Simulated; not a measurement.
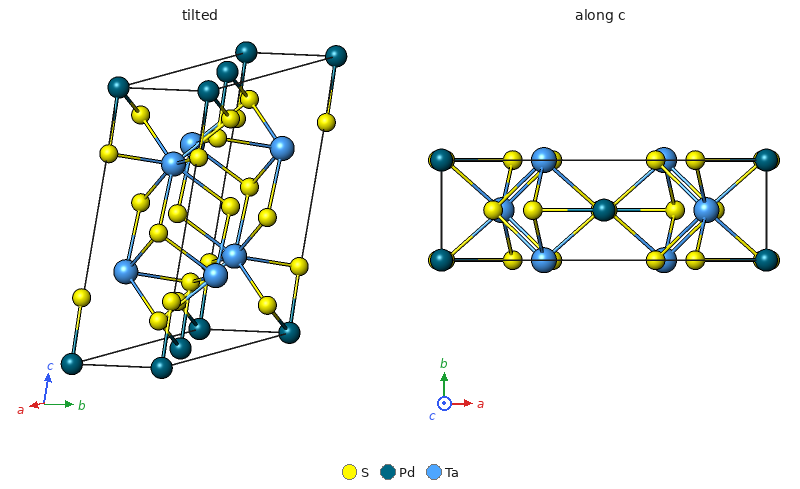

Crystal structure, ball-and-stick style, seen slightly off an axis and along the c axis. The lines enclose the conventional unit cell; boundary atoms appear with their images. Cell: a = 11.97 Å, b = 3.32 Å, c = 10.13 Å, α = 90.00°, β = 115.68°, γ = 90.00°.

Where the cell comes from: a structure as deposited in the Crystallography Open Database, scaled to 104.8 % of the listed volume. No relaxation was applied. It was the input of a calculation with the program.

Explain the picture.

Formula: Ta2PdS6. It belongs to space group C2/m (No. 12) and has a base-centred monoclinic lattice. The cell comprises 2 formula units: 4 Ta, 2 Pd, 12 S. Pd bonds to four S in a distorted square planar arrangement at about 2.4 Å. Around each Ta lie seven S at about 2.5 to 2.6 Å. S takes three kinds of site: 4i with two Ta and one Pd in a trigonal pyramidal arrangement (about 2.5 Å to Ta, 2.4 Å to Pd); 4i with two Ta and one Pd in a trigonal pyramidal arrangement (about 2.5 Å to Ta, 2.4 Å to Pd); 4i with three Ta in a trigonal pyramidal arrangement at about 2.5 to 2.6 Å. Some metal-metal contacts may not be counted. The contacts within bonding distance build Ta2PdS6 layers parallel to (20-1).

The numbers come from DFT, PAW plane waves, PBE, spin-orbit, using a kinetic-energy cutoff of 420 eV, k-points about 0.36 Å⁻¹ apart, cold smearing of 0.15 eV, no moments seeded, so the run stays non-magnetic, spinor wavefunctions.

What is the electronic character?

No gap: in this calculation bands cross the Fermi level.

Predict the Bader charges.

Ta +1.99 e; Pd +0.27 e; S -0.80 to -0.66 e.

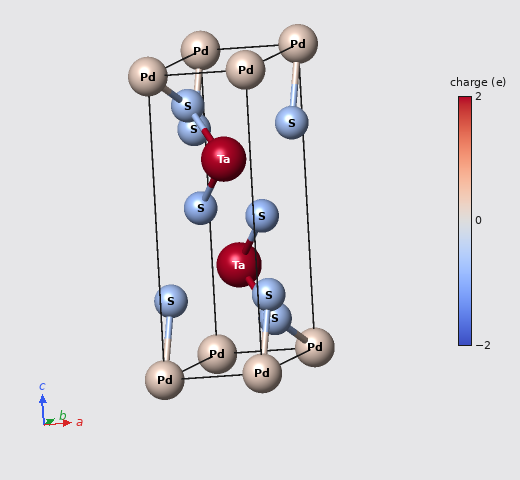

The atoms coloured by those charges. The run's cell of 9 atoms is drawn, so axes and origin can differ from the first picture.

Is this the optimised geometry for these settings?

No. The largest force is 0.66 eV/Å, on S. The pressure is -3.0 GPa, so the cell would contract.

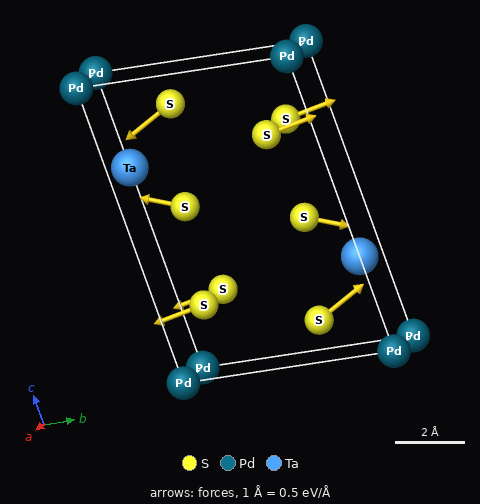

The forces as arrows. The run's cell of 9 atoms is drawn, so axes and origin can differ from the first picture.

Time and hardware: the run behind this (9 atoms in its input) took 1.9 min (wall time) on 4 threads (processor not recorded). The program was a development build.
